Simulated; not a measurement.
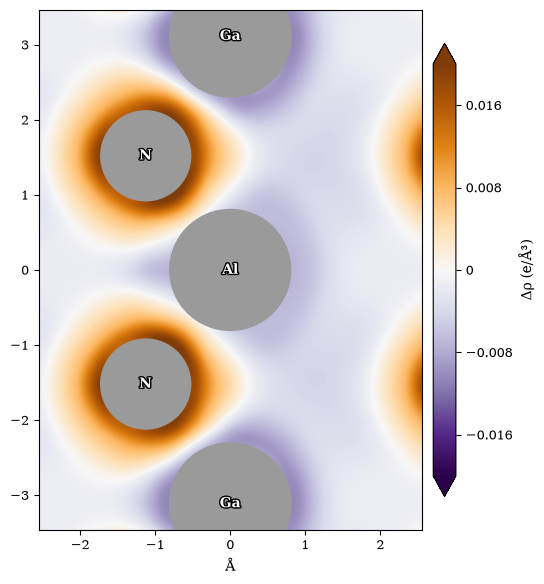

Al3GaN4: difference of two self-consistent densities at the same geometry, ρ(r2SCAN) − ρ(PBE), on the (110) plane of the conventional cell. Grey discs cover the cores, where the PAW densities can't be compared. Cores are masked to 0.8 Å (Al), 0.8 Å (Ga) and 0.6 Å (N).

Space group P-43m. The cell comes from a database of computed structures, not from a measurement.

Both runs: unnamed code, scalar-relativistic, plane waves and PAW, same cutoff, k-points and PAW files (made with PBE).

> How does the change of level move the electrons?

Against PBE, and outside the masked cores, the largest gain lies at the edge of the masked core of N, and the largest loss, 0.010 e/Å³, lies 0.9 Å from a gallium nucleus and 1.6 Å from a nitrogen one.
Bader charges are Al +2.43, Ga +1.53 and N −2.20 e with PBE and Al +2.48, Ga +1.61 and N −2.26 e with r2SCAN.
At this volume the pressure is 5 GPa with PBE and 0 GPa with r2SCAN.
The gap on the mesh is 3.46 eV with PBE and 4.01 eV with r2SCAN.

Run times: 95 s (r2SCAN) and 95 s (base cell), on 2 threads of Arm Neoverse N1 (shared host).
